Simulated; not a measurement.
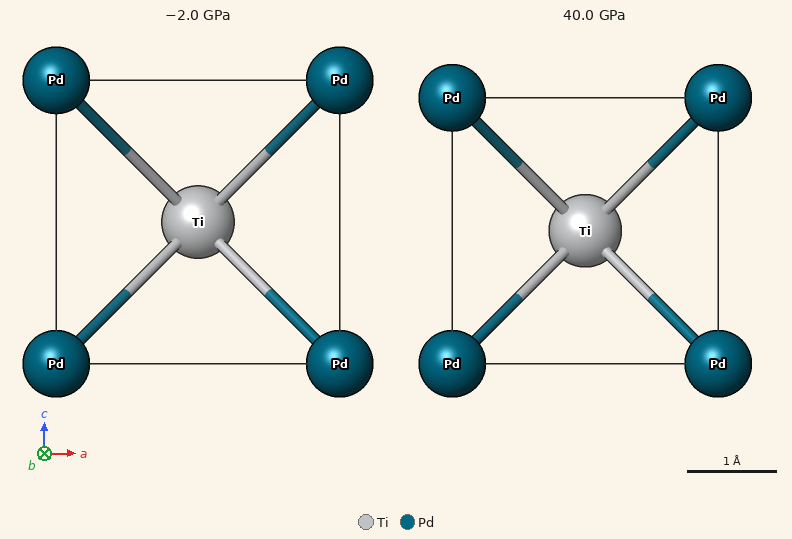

A crystal of TiPd (set up in Pm-3m), relaxed (cell and atoms) at several target pressures. The picture shows the first and the last member. The picture is a ball-and-stick view of the cell of the calculation, seen along the b axis.

Computed with an electronic-structure code: DFT PBE, scalar-relativistic, plane waves, PAW. Settings: plane-wave cutoff 420 eV; k-point mesh 14 × 14 × 14; occupations gaussian; smearing width 0.1 eV; no spin polarisation; cell and atoms relaxed; force threshold 0.008 eV/Å.

```json
{"pressure (GPa)": "−2.0", "volume (Å³/atom)": "16.234", "a (Å)": "3.190"}
{"pressure (GPa)": "0.0", "volume (Å³/atom)": "16.015", "a (Å)": "3.176"}
{"pressure (GPa)": "2.0", "volume (Å³/atom)": "15.812", "a (Å)": "3.162"}
{"pressure (GPa)": "5.0", "volume (Å³/atom)": "15.529", "a (Å)": "3.143"}
{"pressure (GPa)": "10.0", "volume (Å³/atom)": "?", "a (Å)": "?"}
{"pressure (GPa)": "20.0", "volume (Å³/atom)": "14.429", "a (Å)": "3.067"}
{"pressure (GPa)": "40.0", "volume (Å³/atom)": "13.413", "a (Å)": "2.994"}
```

### Estimate the missing row from the others, and compare with the calculation.

Murnaghan's form V = V₀(1 + B′P/B₀)^(−1/B′), with V₀ = 16.015 Å³ from the row at zero pressure, fits the other rows with B₀ = 153 GPa and B′ = 4.14 (largest miss 0.003 Å³). At 10.0 GPa it gives 16.015 × (1 + 4.14 × 10.0/153)^(−1/4.14) = 15.115 Å³ per atom. The calculation gives 15.114 Å³/atom (a = 3.115 Å). The estimate is 0.001 Å³/atom too high. From the first member to the last: Ti–Ti 3.190 → 2.994 Å, Pd–Ti 2.763 → 2.592 Å.

The whole series:

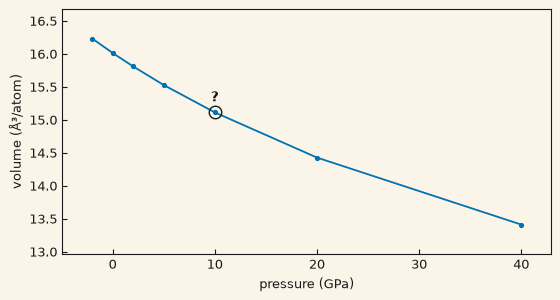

Cost: 7 of the runs behind this (inputs of 2 atoms) needed 14 to 18 s of wall time each (median 16 s), on one thread of Arm Neoverse V1 (where recorded). Of these: PBE cell relaxation, 18 s. Launch command of the longest: `dft run input.yaml --threads 1 --pin off --max-ram 2560MiB --backend cpu --events-out ev --progress --plain --runs-dir out`. Some hosts were shared, so the times are rough. The program was a development build.
